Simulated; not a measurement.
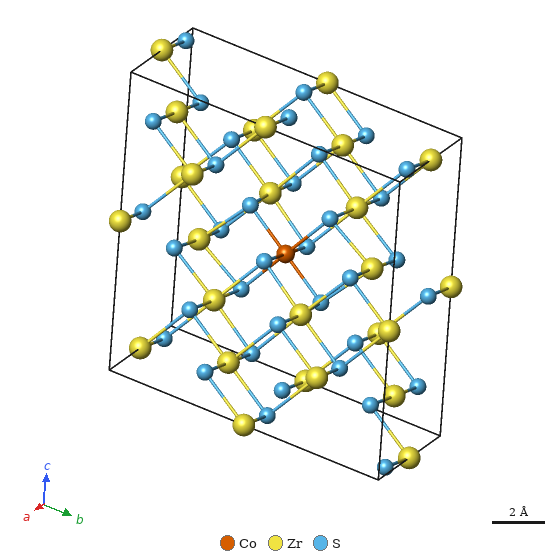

A ball-and-stick rendering, viewed from a general direction. The supercell is drawn as a box. The host is ZrS2, in a cell of 48 sites, and the cell is neutral.

How does this supercell depart from the perfect host?

Cobalt on a zirconium site (a substitutional impurity). It is bonded to six S in an octahedral arrangement at about 2.4 Å. Some metal-metal contacts may not be counted.

Run with an electronic-structure code, DFT PBE, scalar-relativistic, plane waves, PAW and these settings: plane waves up to 420 eV, Brillouin-zone sampling on a 2×2×2 mesh, Gaussian smearing of 0.01 eV, collinear spins.

Does the cell have a net magnetic moment?

Yes, a net moment of 1.0 μB per cell in this solution.

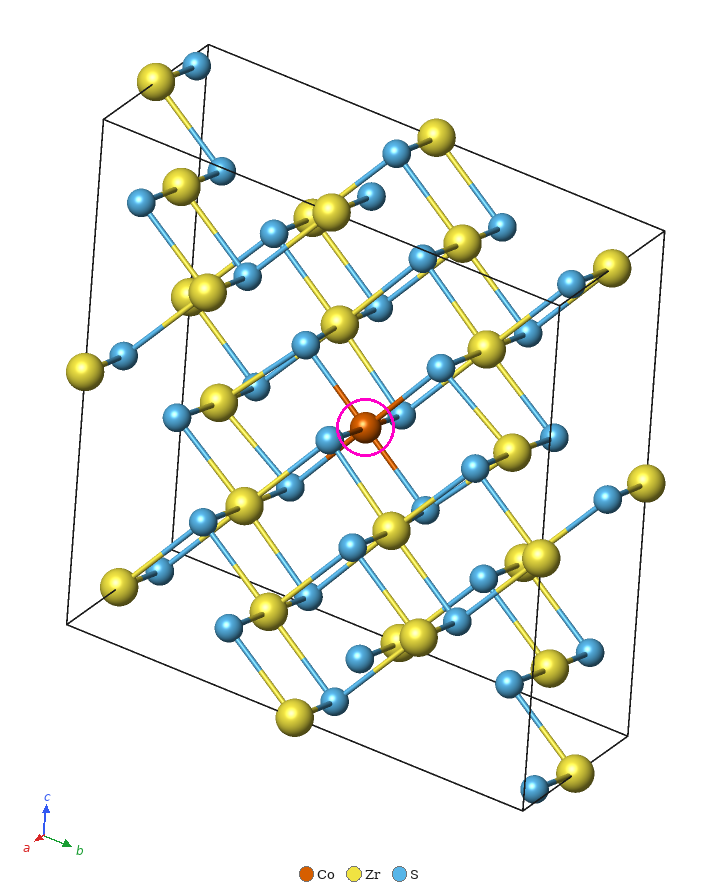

The same cell with a ring at the defect's site.

The atoms were relaxed in the host's cell with DFT PBE, scalar-relativistic, plane waves, PAW.
